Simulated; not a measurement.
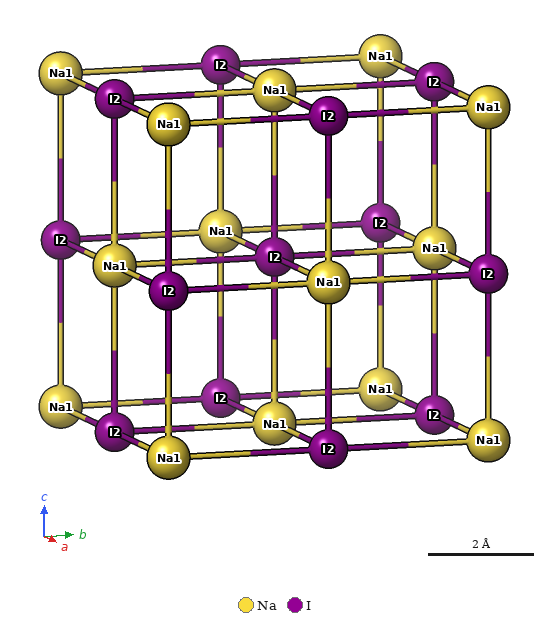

*The structure as given in the input (ball-and-stick view of the cell 4 times as large as that of the calculation, set on its symmetry axes, seen slightly off an axis; atoms are numbered from 1 in the order of the input).*

Near neighbours in the crystal (not all of them lie inside the picture): Na has 6 I at 3.23 Å; I has 6 Na at 3.23 Å.

**Run report: NaI, GW calculation**

System: NaI (Fm-3m, 2 atoms in the cell).
Method: DFT, HSE06, plane waves, PAW, no spin polarisation (unnamed code).

The structure derives from an entry of the Crystallography Open Database. The geometry comes from this level: r2SCAN. It belongs to a series of runs on one base structure; here: G0W0 settings. Figures and captions count atoms from 1; the log counts them from 0 in places.

**The program's output**
```
exact exchange: scf.exx.singularity resolves to wigner_seitz, which cuts the screened interaction at the faces of the exchange supercell's Wigner-Seitz cell, so that each pair interacts once, at the shortest of its separations (the periodic images that this leaves out come, for a point-like exchange hole, to about 0.035 eV on a filled level). The cut falls within the interaction's reach, and what an exchange supercell this small leaves in the energy, the band gaps and, where it is computed, the pressure is not bounded here. The exchange supercell (the smallest cell that an SCF of this deck is solved on times the 2×2×2 mesh of the exchange sum) has its nearest image at L = 9.13 Å, 1.90 times the interaction's range 1/ω = 4.81 Å. A denser mesh of the exchange sum (kpoints.mp_grid; where a k-mesh is refused, the cell repeated along its short axes), shrinks what is left. The k-mesh (kpoints.mp_grid) can leave an error of its own, as it does under a semilocal functional: two runs of this structure under PBE, one on that k-mesh and one on a denser one or on the cell repeated (per cell), show about how large it is in the energy; in a metal the hybrid's can be larger than they show. Converge the k-mesh under the hybrid itself. See scf.exx.q_mesh
Engine: dft, aarch64-unknown-linux-gnu
Pseudopotentials: kind: paw
Pseudopotential: Na, paw, valence charge 9, recommended cutoff 420 eV (normal), Na.paw
Pseudopotential: I, paw, valence charge 17, recommended cutoff 420 eV (normal), I.paw
Functional definition: HSE06
  parameter a = 0.25
  parameter omega = 0.11/bohr
  exchange = pbe_x - a*pbe_x_sr(omega) + a*exact_x_sr(omega)
  correlation = pbe_c
davidson cushion auto → on  (no smearing: the cushion is to keep the highest requested band from converging to the state above it; pin scf.eigensolver.cushion to override)
Crystal: 2 atoms, lattice volume = 67.373 Å³
Basis set: ecut = 420 eV, 1363 PW (Γ)
Bands: 17, of which v1, the nominal top of the filled ones, is band 13 counted from 1 (12 counted from 0)
Symmetry: 48 space group operations
Space group: Fm-3m (ITA 225), of the structure as read, at distance tolerance 4.1e-5 Å
k-points: 3 of 8
Non-local potential: Na, projectors of the file, l = 0: 3, l = 1: 2, l = 2: 1
Non-local potential: I, projectors of the file, l = 0: 2, l = 1: 2, l = 2: 2, l = 3: 2
PAW form: soft (Blöchl's): semilocal exchange-correlation on the pseudo side does not see the compensation charge
PAW frozen core: Na, regenerated for the run's functional, and the local potential with it (the file was generated under x = pbe(κ = 0.804, μ = 0.2195149727645171), c = pbe(β = 0.06672455060314922))
PAW frozen core: I, regenerated for the run's functional, and the local potential with it (the file was generated under x = pbe(κ = 0.804, μ = 0.2195149727645171), c = pbe(β = 0.06672455060314922))
PAW one-centre angular grid: Na, 110 points (default); XC on 96 Gauss nodes
PAW one-centre angular grid: I, 590 points (default); XC on 96 Gauss nodes
Initial density: superposition of atomic densities (neutral atoms: chi_scale 0, normalization atom), corrected by the library's trained network
Initial wavefunctions: pseudopotential atomic-orbital guess
Functional: x = pbe(κ = 0.804, μ = 0.2195149727645171), c = pbe(β = 0.06672455060314922), warm-up for x = pbe(κ = 0.804, μ = 0.2195149727645171) + 0.25 (exact − pbe) at short range (hse, ω = 0.20786987370883472 Å⁻¹), c = pbe(β = 0.06672455060314922); HSE06 as pw.x's `hse` composes it (authors' and Libxc's form: `xc: wpbeh`)
SCF iter   1: F=—  HF=-9001.463225 eV  |F-HF|=—  |Δ(HF+E_count)|=         —  Δρ=3.91e-3  dr2=2.68e-2  ethr=1.77e-3  ⟨swp⟩=10.3  Hψ=235  notcnv=0
preconditioner: auto → none  [insulator: Δε(μ)=3.657 eV  Ē_g=10.742 eV  n_scr=14 (ndim 8)  ℏωp=12.8 eV  f_vac=0.067]
iter 2 solved again at ethr=5.12e-6 eV; its pass at ethr=1.03e-4 eV (dr2=1.33e-3 eV) is discarded
SCF iter   2: F=—  HF=-9001.456247 eV  |F-HF|=—  |Δ(HF+E_count)|=   6.98e-3  Δρ=1.24e-3  dr2=1.32e-3  ethr=5.12e-6  ⟨swp⟩=3.3  Hψ=260  notcnv=0  defer=2
SCF iter   3: F=-9001.456695 eV  HF=-9001.456567 eV  |F-HF|=1.28e-4  |Δ(HF+E_count)|=   3.20e-4  Δρ=4.84e-4  dr2=1.58e-4  ethr=5.06e-6  ⟨swp⟩=3.3  Hψ=136  notcnv=0  defer=1
SCF 1 stopped early in 3 iterations: F = -9001.456695 eV  dr2 = 1.58e-4
  greatest PAW one-centre occupation: 0.999 electrons in one spin orbital (limit 2), on the Na atom at site 0 (counted from 0), in its partial waves of l = 0
Initial density: handed on by an earlier stage of this run
Initial wavefunctions: those handed on with the density
Functional: x = pbe(κ = 0.804, μ = 0.2195149727645171) + 0.25 (exact − pbe) at short range (hse, ω = 0.20786987370883472 Å⁻¹), c = pbe(β = 0.06672455060314922); HSE06 as pw.x's `hse` composes it (authors' and Libxc's form: `xc: wpbeh`)
Exchange kernel: α = 0.2500, screened, ω = 0.2079 Å⁻¹, Wigner–Seitz truncation, v(0) = 803.0895 eV·Å³, q-mesh 2×2×2, nearest image of the exchange supercell L = 9.13 Å, pair-density grid 18×18×18, without the augmentation charges, whose exchange is taken in its separable form by FFT convolution over the k-point mesh (sized by the pseudopotential files, 25×25×25 at the most), smooth part of the exact exchange by density-matrix convolution
Frozen-core exchange: fock
SCF iter   1: F=—  HF=-9006.488582 eV  |F-HF|=—  |Δ(HF+E_count)|=         —  Δρ=3.74e-3  dr2=5.77e-3  ethr=6.08e-6  ⟨swp⟩=5.3  Hψ=223  notcnv=0
preconditioner: auto → none  [insulator: Δε(μ)=4.701 eV  Ē_g=12.067 eV  n_scr=14 (ndim 8)  ℏωp=12.8 eV  f_vac=0.100]
SCF iter   2: F=—  HF=-9006.486043 eV  |F-HF|=—  |Δ(HF+E_count)|=   2.54e-3  Δρ=8.29e-4  dr2=5.27e-4  ethr=6.08e-6  ⟨swp⟩=3.0  Hψ=143  notcnv=0
SCF iter   3: F=—  HF=-9006.488273 eV  |F-HF|=—  |Δ(HF+E_count)|=   2.23e-3  Δρ=5.05e-4  dr2=1.04e-4  ethr=1.35e-6  ⟨swp⟩=4.0  Hψ=161  notcnv=0
SCF iter   4: F=—  HF=-9006.488272 eV  |F-HF|=—  |Δ(HF+E_count)|=   8.74e-7  Δρ=1.25e-4  dr2=7.02e-6  ethr=3.79e-7  ⟨swp⟩=3.0  Hψ=137  notcnv=0
SCF iter   5: F=-9006.488291 eV  HF=-9006.488291 eV  |F-HF|=3.54e-8  |Δ(HF+E_count)|=   1.87e-5  Δρ=2.39e-5  dr2=3.00e-7  ethr=2.18e-8  ⟨swp⟩=4.0  Hψ=141  notcnv=0
SCF 2 stopped early in 5 iterations: F = -9006.488291 eV  dr2 = 3.00e-7
hybrid outer 1: dexx = +2.187e-3 eV, tail = 8.49e-6 eV
Exchange kernel: α = 0.2500, screened, ω = 0.2079 Å⁻¹, Wigner–Seitz truncation, v(0) = 803.0895 eV·Å³, q-mesh 2×2×2, nearest image of the exchange supercell L = 9.13 Å, pair-density grid 18×18×18, without the augmentation charges, whose exchange is taken in its separable form by FFT convolution over the k-point mesh (sized by the pseudopotential files, 25×25×25 at the most), smooth part of the exact exchange by density-matrix convolution
Frozen-core exchange: fock
SCF iter   1: F=—  HF=-9006.488191 eV  |F-HF|=—  |Δ(HF+E_count)|=         —  Δρ=4.33e-5  dr2=8.11e-7  ethr=1.63e-7  ⟨swp⟩=2.7  Hψ=118  notcnv=0
preconditioner: auto → none  [insulator: Δε(μ)=4.735 eV  Ē_g=12.074 eV  n_scr=14 (ndim 8)  ℏωp=12.8 eV  f_vac=0.111]
iter 2 solved again at ethr=4.63e-11 eV; its pass at ethr=2.93e-9 eV (dr2=1.20e-8 eV) is discarded
SCF iter   2: F=-9006.488191 eV  HF=-9006.488191 eV  |F-HF|=1.32e-8  |Δ(HF+E_count)|=   3.48e-7  Δρ=5.68e-6  dr2=2.24e-8  ethr=4.63e-11  ⟨swp⟩=4.3  Hψ=282  notcnv=0  defer=1
SCF 3 converged in 2 iterations: F = -9006.488191 eV  dr2 = 2.24e-8
```

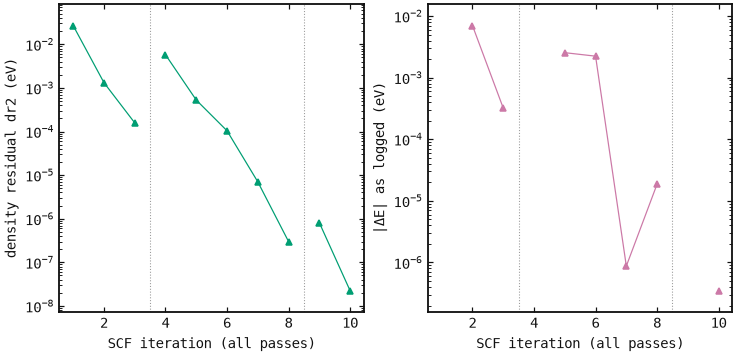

*Convergence of the self-consistent field: density residual dr2 and size of the energy change against the SCF iteration. The run starts with a semilocal functional; after that each stretch between dotted lines is one SCF of the hybrid functional between two exact rebuilds of the exchange operator by the outer loop. Early passes are stopped at a loose threshold.*

The passes take 3, 5 and 2 iterations.

```
hybrid outer 2: dexx = +9.813e-8 eV, tail = 7.22e-8 eV, Δε = 2.98e-3 eV (about 3.72e-4 eV left of the loop's levels)
NSCF: frozen V_eff on 3 k-points
Exchange-term sweep: 0 of 3 (spin, k) points
Exchange-term sweep: 1 of 3 (spin, k) points
Exchange-term sweep: 2 of 3 (spin, k) points
Exchange-term sweep: 3 of 3 (spin, k) points
G₀W₀ screening: q 1/3
G₀W₀ screening: q 2/3
G₀W₀ screening: q 3/3
G₀W₀ self-energy: k 1/3
G₀W₀ self-energy: k 2/3
G₀W₀ self-energy: k 3/3
NSCF: frozen V_eff on 1 k-points
NSCF: frozen V_eff on 1 k-points
hybrid SCF converged: 2 outer / 7 inner (+3 warm-up), last move |dexx| = 9.81e-8 eV, tail = 7.22e-8 eV
Stability not checked: this state was not tested for a lower state beside it, because the functional holds exact exchange (a hybrid, or Hartree-Fock), whose exchange loop this test does not read (fock_operator; see scf.lower_state_search)
Free energy (F): -9006.488191 eV
Frozen-core exchange: fock
Harris-Foulkes:  -9006.488191 eV  (|F-HF|=1.32e-8)
Internal energy: -9006.488191 eV  (E = F + TS)
E sigma→0 (E₀):  -9006.488191 eV
Fermi energy:    2.502908 eV
--- Per-component energies (eV) ---
  E_band       = -674.452276
  E_kinetic    = 311.547032
  E_local      = -3348.273664  (includes V_loc(G=0)·N_el)
  E_nonlocal   = 25.424267
  E_hartree    = 1521.435577
  E_xc         = -135.248750
  E_vxc        = -143.801682  (∫ρ·V_xc dr)
  E_exx        = -93.394012  (= α·E_x^exact, valence–valence)
  E_paw        = -5025.002916  (= ΣΔE_a)
  E_vpaw       = -375.423895  (= ΣTr[D̂ρ^β])
  E_aug_tail   = -0.000031  (compensation charges beyond the density's cutoff)
  E_ewald      = -2262.584261
  E_core_change = -0.391433  (= ΣΔE_core)
  E_smearing   = -0.000000  (= −TS)
  E_closure    = -0.000000  (closes the sum)
  Σ components = -9006.488191   (vs F -9006.488191, Δ=0.00e0)
--- Band table (eV) ---
  k-point 0: bands = ["-52.2872", "-42.6510", "-42.6510", "-42.6474", "-42.6474", "-42.6474", "-22.4546", "-22.4546", "-22.4546", "-9.3684", "2.5029", "2.5029", "2.5029", "7.2375", "11.5030"]
  k-point 1: bands = ["-52.2871", "-42.6510", "-42.6510", "-42.6474", "-42.6474", "-42.6473", "-22.4598", "-22.4547", "-22.4547", "-9.0097", "0.1969", "2.2005", "2.2005", "8.6004", "11.0158"]
  k-point 2: bands = ["-52.2871", "-42.6510", "-42.6508", "-42.6475", "-42.6475", "-42.6473", "-22.4587", "-22.4563", "-22.4563", "-8.9190", "0.4762", "1.7055", "1.7055", "8.0046", "8.9995"]
  guard bands above this table: 2 of the run's 17 bands. The solve was not asked for them (output.publish_guard_bands: true or output.eigenvalues: true publishes all)
--- G₀W₀: ω_p = 23.0675 eV, 8 q-points, 60 empty bands' worth ---
  eigenvalues of the whole cell's RPA ε∞ on this k-mesh (on a slab, of 1 + 4πα/V) = 3.8373, 3.8373, 3.8373; static W/v taken at q = 0 is 0.260603
  GN-PPA: 40418/99793 pairs with Re ω̃² < 0 across q-mesh
  bands read: the sum over 73 bands ends inside a degenerate multiplet in 1 slot, whose members it reads at an even weight; the widest, k=1: bands 73 to 74 (counted from 1) at 1/2 each
  gw.qp_kpoints: band_edges: 3 of 3 stored k-points solved, in 1 pass; an edge of the gap read off the rows below is read off those points alone
    ik  band        ε_KS         Σx   Σc(E_QP)       V_xc       Z   E_QP_lin       E_QP  E_QP is
     0    13      2.5029   -17.9713     2.1330   -15.2680  0.8233     1.9305     1.9325  root
     0    14      7.2375    -4.7151    -3.3879    -8.5838  0.8455     7.7202     7.7184  root
     1    13      2.2005   -17.5885     2.1408   -14.8310  0.8237     1.5814     1.5838  root
     1    14      8.6004    -3.8030    -3.2910    -7.4552  0.8440     8.9621     8.9616  root
     2    13      1.7055   -17.1040     2.1433   -14.2709  0.8239     1.0124     1.0156  root
     2    14      8.0046    -4.0791    -3.2948    -7.8625  0.8446     8.4950     8.4932  root
```

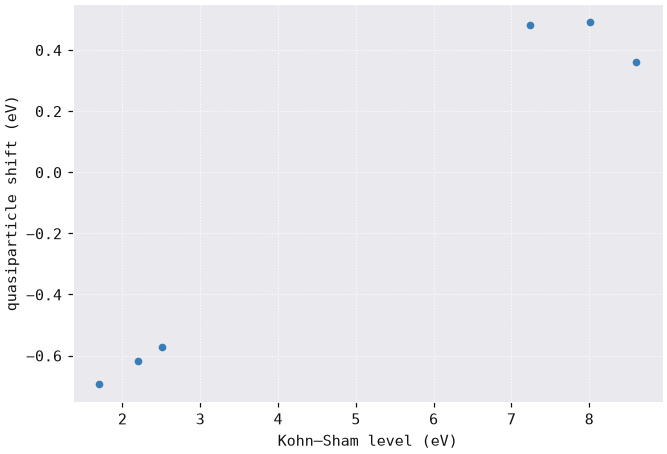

*Quasiparticle corrections (linearised) against the Kohn–Sham levels, for the bands and k-points computed.*

On this mesh the gap goes from 4.73 to 5.79 eV.

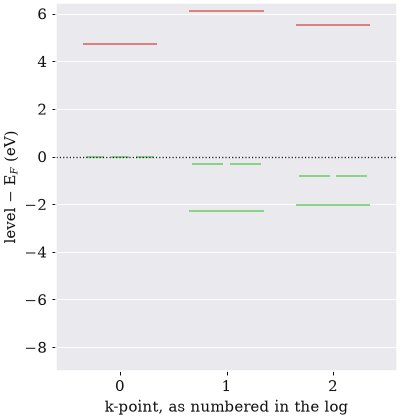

*Kohn–Sham levels near the Fermi level (dotted) at the few k-points that the log prints; levels within 0.02 eV of each other stand side by side.*

Among these points the highest filled and lowest empty levels are 4.73 eV apart, which is the gap on the mesh.

The run was set up as follows.

**Input file**
```yaml
crystal:
  lattice:
    - [0.0, 3.2296282834, 3.2296282834]
    - [3.2296282834, 0.0, 3.2296282834]
    - [3.2296282834, 3.2296282834, 0.0]
  atoms:
    - { symbol: Na, position: [0.0, 0.0, 0.0] }
    - { symbol: I, position: [0.5, 0.5, 0.5] }
kpoints:
  mp_grid: { grid: [2, 2, 2] }
hamiltonian:
  xc: hse06
scf:
  occupations: { method: fixed }
gw:
  n_empty_bands: 60
  ecut_chi: 80
  qp_bands: [v1, c1]
  qp_kpoints: band_edges
  screening: { model: godby_needs }
```

Command:
```bash
dft run input.yaml --threads 4 --pin off --max-ram 3686MiB --backend cpu --events-out ev --progress --plain --runs-dir out
```

**Summary**

| quantity | value |
| --- | --- |
| outcome | converged |
| space group (tolerance 0.01 Å) | Fm-3m (225) |
| electrons treated | 26 |
| free energy | −9006.4882 eV |
| Fermi energy | 2.503 eV |
| gap on the k-point mesh | 4.73 eV |
| quasiparticle gap on the mesh | 5.79 eV |
| hardware | 4 threads of an Arm (aarch64) CPU, shared host |
| wall time | 10 s (CPU time 28 s) |
| peak memory | 0.42 GiB |

**Remarks**

Settings noted for this run: G0W0 settings. The GW levels are not extrapolated in basis or mesh. The k-point mesh may be coarse for a cell of this size, so the results may not be converged.
